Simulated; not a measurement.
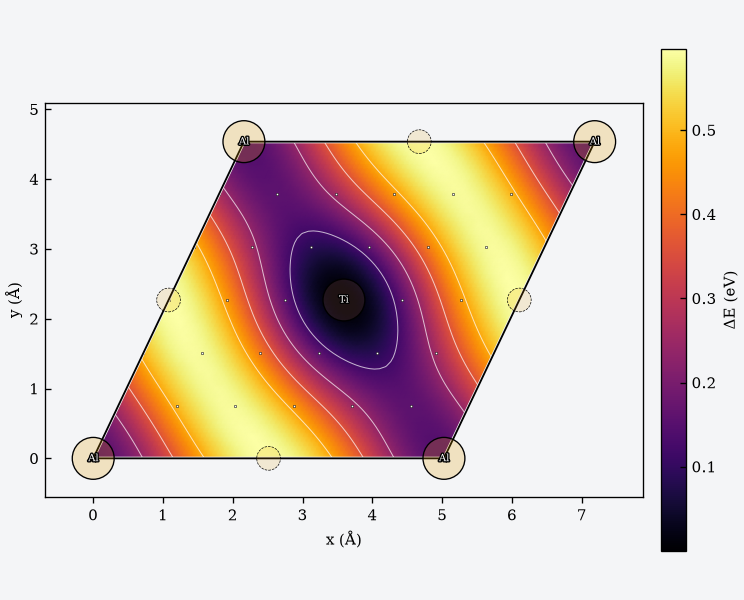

O on a TiAl₃(110) slab cut from the I4/mmm phase, its upper half relaxed before the scan (8 atoms of substrate and one adsorbate in a 1 × 1 cell). O is moved over the surface cell at a fixed height above a rigid substrate; the origin of the map has the adsorbate above Al8; the height is held at 3.00 Å. Places are given modulo a cell vector. The map is drawn in real space over the plane of the surface. Grid: 6 × 6 points; 13 points were computed and 23 follow by symmetry. Energies are in eV, from the lowest grid point. The runs have no spin polarisation, so an open-shell adsorbate far from the surface lies too high. With one adsorbate in each 1 × 1 cell, its nearest image is 5.0 Å away, so neighbouring adsorbates interact. At a fixed height the lowest place need not be the adsorption site. This map comes from DFT PBE+D3(BJ), scalar-relativistic, plane waves, PAW. Settings: cutoff 420 eV, k-mesh 6×6×1, gaussian smearing 0.1 eV, no spin polarisation.

In the figure: a smooth colour map with a few white contour lines, dots at the grid points, labelled circles for the atoms of the top layer and small ones for the second layer, the outline of one cell of the plane. Between grid points the surface is interpolated.

The lowest grid point is at the top site over a surface Ti atom, (3/6, 3/6) of the cell vectors. There is a further well near the top site over a surface Al atom, (0/6, 0/6) of the cell vectors (0.144 eV above the lowest at that grid point). The highest grid point, a fourfold hollow (Al–Al–Ti–Ti) over a second-layer Al atom, (0/6, 3/6) of the cell vectors, lies 0.596 eV above the lowest. On the interpolated surface the easiest way out of the lowest well to the well at the top site over a surface Al atom, (0/6, 0/6) of the cell vectors passes a barrier of about 0.16 eV. At the lowest point the adsorbate has 1 Ti at 3.06 Å as nearest neighbours, at the highest 2 Ti at 3.96 Å and 2 Al at 3.91 Å.

O is replaced by H; all else is set up alike.

What does this change do to the map?

Answer. The lowest place stays at the top site over a surface Ti atom, (3/6, 3/6) of the cell vectors. The highest place moves from a fourfold hollow (Al–Al–Ti–Ti) over a second-layer Al atom, (0/6, 3/6) of the cell vectors to (1/6, 2/6) of the cell vectors [nearest 1 Ti at 3.75 Å and 1 Al at 3.70 Å]. The span from the lowest to the highest grid point shrinks from 0.596 to 0.333 eV. The easiest pass out of the lowest well goes from about 0.16 to about 0.038 eV on the interpolated surfaces. In the new map: at the lowest point the adsorbate has 1 Ti at 3.06 Å as nearest neighbours, at the highest 1 Ti at 3.75 Å and 1 Al at 3.70 Å.

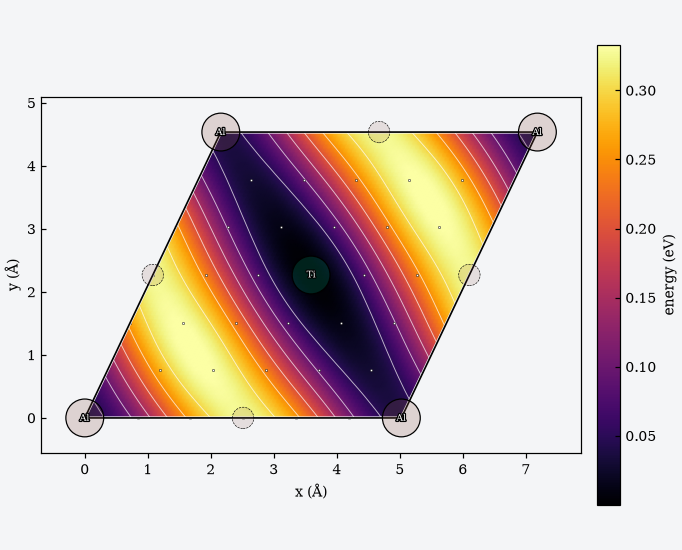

The map after the change, on a colour scale of its own. The picture shows a smooth colour map with a few white contour lines, dots at the grid points, labelled circles for the atoms of the top layer and small ones for the second layer, the outline of one cell of the plane. Between grid points the surface is interpolated.

PAW datasets: the set soft_1.

Run times: of two timed runs behind this (inputs of 9 atoms), the shorter needed 6.8 min of wall time and the longer 10 min, on one thread of Arm Neoverse V2. Launch command: `dft run input.yaml --threads 1 --pin off --max-ram 3072MiB --backend cpu --events-out ev --progress --plain --runs-dir out`. The hosts were shared, and the program was a development build.
